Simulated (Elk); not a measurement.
**BiTe: 7 runs along one coordinate**

System: BiTe (Fm-3m, 2 atoms in the cell).
Method: Kohn-Sham DFT of a periodic cell, LDA, APW+lo converged, no spin polarisation (Elk 11.2.3 (patched build)).

The 7 runs differ only in the geometry, by an even scaling of the cell at fixed fractional positions. The structure derives from an entry of the Crystallography Open Database.

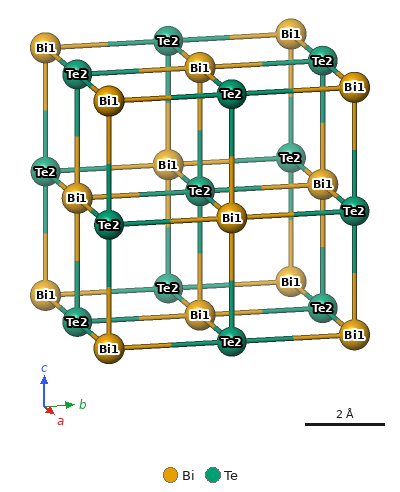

Figure 1. The structure of run 4 (ball-and-stick view of the cell 4 times as large as that of the calculation, set on its symmetry axes, seen slightly off an axis; atoms are numbered from 1 in the order of the input).

## Input of run 4
```
tasks
  0

xctype
  3

rgkmax
  10.0

gmaxvr
  20.0

lmaxapw
  10

lmaxo
  8

nrmtscf
  1.5

nxlo
  2

lorbcnd
  .true.

nempty
  8

epspot
  1e-06

epsengy
  1e-05

maxscl
  120

stype
  3

swidth
  0.001837466

tforce
  .true.

sppath
  './'

avec
  0.00000000000 6.11326401316 6.11326401316
  6.11326401316 0.00000000000 6.11326401316
  6.11326401316 6.11326401316 0.00000000000

atoms
  2
  'Bi.in'
  1
  0.0000000000 0.0000000000 0.0000000000   0.000 0.000 0.000
  'Te.in'
  1
  0.5000000000 0.5000000000 0.5000000000   0.000 0.000 0.000

ngridk
  7 7 7
```

Command:
```bash
OMP_NUM_THREADS=2 elk
```

Run 2 differs from it as follows:
```diff
-  0.00000000000 6.11326401316 6.11326401316
-  6.11326401316 0.00000000000 6.11326401316
-  6.11326401316 6.11326401316 0.00000000000
+  0.00000000000 6.03064220917 6.03064220917
+  6.03064220917 0.00000000000 6.03064220917
+  6.03064220917 6.03064220917 0.00000000000
```

## Results, with one run withheld

```tsv
run	volume per atom (Å³)	free energy per atom, from the lowest run given (meV)
1	31.824	0.00
2	32.501	?
3	33.178	4.97
4	33.855	14.03
5	34.532	26.86
6	35.209	42.93
7	35.886	62.11
```

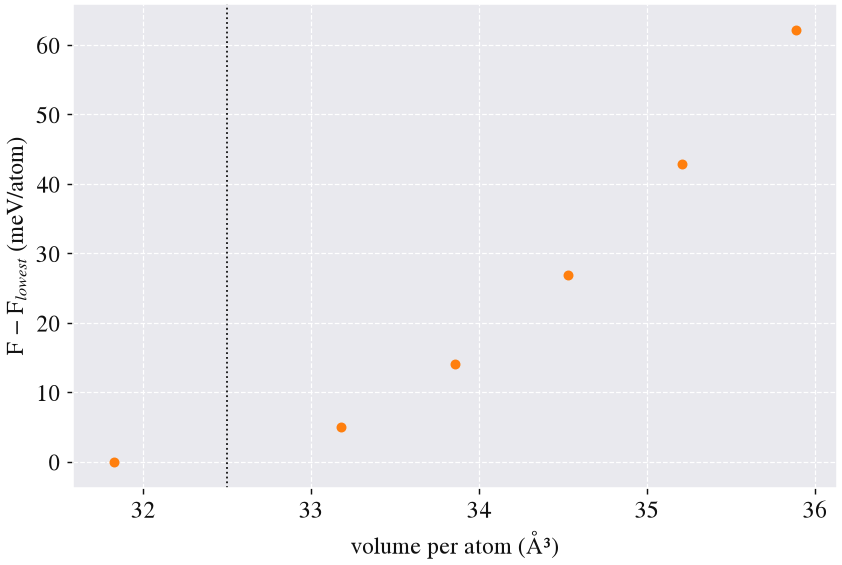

Figure 2. Free energy per atom of the runs given; the dotted line marks run 2.

Estimate the energy of run 2 from the others.

A cubic polynomial in V^(−2/3) (the Birch–Murnaghan form), fitted to the 6 runs given, misses them by at most 0.04 meV per atom. With x = V^(−2/3) − 0.09521 Å⁻², it reads F = 17.153 − 9502.1 x + 1.264e+06 x² + 2.7995e+06 x³ (meV per atom). At run 2 it gives 0.13 meV per atom, and the run itself gives 0.17. The fit has its minimum at 32.141 Å³ per atom, where V d²F/dV² gives 56.2 GPa: the bulk modulus at this level, since symmetry fixes the shape and the positions.

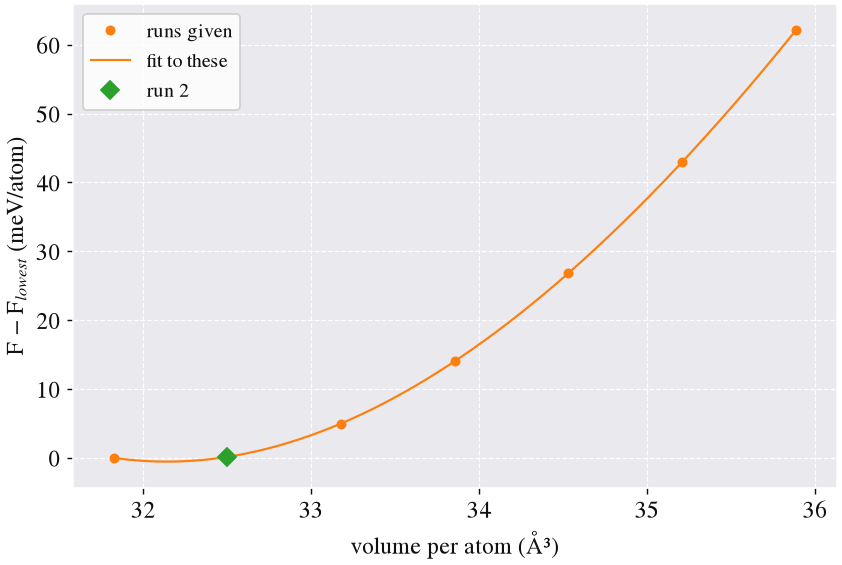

Figure 3. The fit and the withheld run.

## End of the output (run 2)
```
[...]
 core                        :    104.0000000
 valence                     :    31.00000000
 interstitial                :    3.934426624
 muffin-tins (core leakage)
  species : 1 (Bi)
   atom 1                    :    81.14478400     (  0.6778613132E-03)
  species : 2 (Te)
   atom 1                    :    49.92078937     (  0.4063540954E-03)
 total in muffin-tins        :    131.0655734
 total calculated charge     :    134.9988708
 total charge                :    135.0000000
 error                       :   0.1129172175E-02

┌──────────────────────────────┐
│ Self-consistent loop stopped │
└──────────────────────────────┘

Warning : core states of species 1 leak from the muffin-tin :   0.6778613132E-03

Warning : core states of species 2 leak from the muffin-tin :   0.4063540954E-03

Wrote STATE.OUT

Forces :
 species :    1 (Bi)
  atom :    1
   Hellmann-Feynman          :    -0.00000000   -0.00000000   -0.00000000
   IBS                       :     0.00000000    0.00000000    0.00000000
   total force               :    -0.00000000    0.00000000    0.00000000
   total magnitude           :     0.00000000
 species :    2 (Te)
  atom :    1
   Hellmann-Feynman          :    -0.00000000    0.00000000   -0.00000000
   IBS                       :     0.00000000   -0.00000000    0.00000000
   total force               :     0.00000000   -0.00000000   -0.00000000
   total magnitude           :     0.00000000
```

Warnings of the run: core states of species 1 leak from the muffin-tin; core states of species 2 leak from the muffin-tin. Spin–orbit coupling is left out, which matters for Bi.

Time and hardware: 7 timed runs behind this (LDA equation of state; inputs of 2 atoms) took 33 to 38 s of wall time each (median 36 s), on 2 threads of Arm Neoverse V2. The hosts were shared with other jobs.
